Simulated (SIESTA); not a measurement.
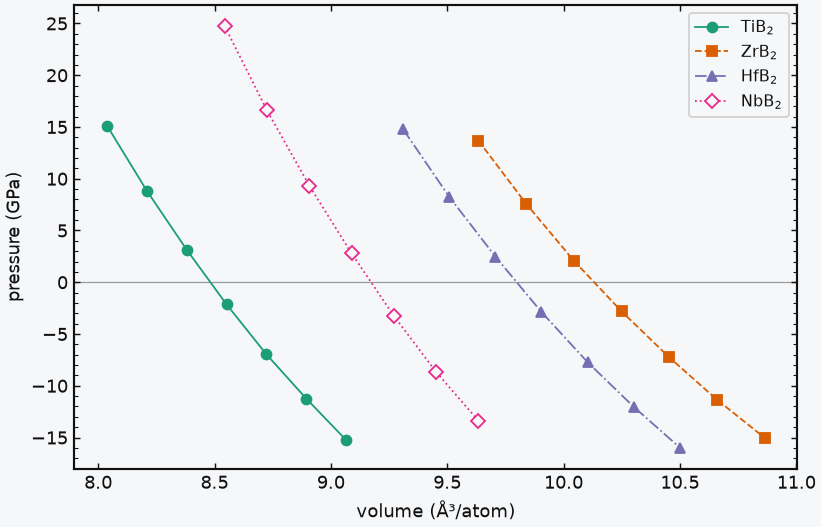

**Figure.** Pressure against volume, with one curve for each compound, for HfB₂, NbB₂, TiB₂ and ZrB₂ (all in space group P6/mmm (No. 191)).

The fitted equilibrium volumes, smallest first, are TiB₂ 8.479, NbB₂ 9.170, HfB₂ 9.795, ZrB₂ 10.129 Å³/atom. The fitted bulk moduli, smallest first, are ZrB₂ 246.0, TiB₂ 257.6, HfB₂ 263.8, NbB₂ 302.7 GPa. For TiB₂, the pressure falls from 15.10 GPa at volume 8.0386 Å³/atom to −15.23 GPa at 9.0648 Å³/atom, and changes sign near 8.48 Å³/atom. For ZrB₂, the pressure falls from 13.68 GPa at volume 9.63 Å³/atom to −15.03 GPa at 10.86 Å³/atom, and changes sign near 10.13 Å³/atom. For HfB₂, the pressure falls from 14.77 GPa at volume 9.31 Å³/atom to −15.97 GPa at 10.50 Å³/atom, and changes sign near 9.80 Å³/atom.

Calculation (SIESTA 5.4.2): DFT in numerical atomic orbitals with pseudopotentials, no spin polarisation; energies at scaled volumes of the given cell, shape and fractions fixed, counted from the fit's minimum, third-order Birch-Murnaghan fit. Level: PBEsol.

- k mesh: 10×10×8
- occupations: Fermi–Dirac
- smearing width: 0.05 eV
- potentials: PseudoDojo 0.4 standard, converted to PSML, two zetas on semicore shells

Limits of the calculation: mulliken charges of long orbitals; short basis over semicore shells (HfB2); the atomic fractions, and in a volume scan the shape, are frozen while scaling, which makes layered, chain and framework solids too stiff.

Run times: 4 timed runs behind this (PBEsol equation of state; inputs of 3 atoms) took 16 to 35 min of wall time each, on one thread of various AMD EPYC, Arm Neoverse and Intel Xeon processors. The hosts were shared, so the times are rough.
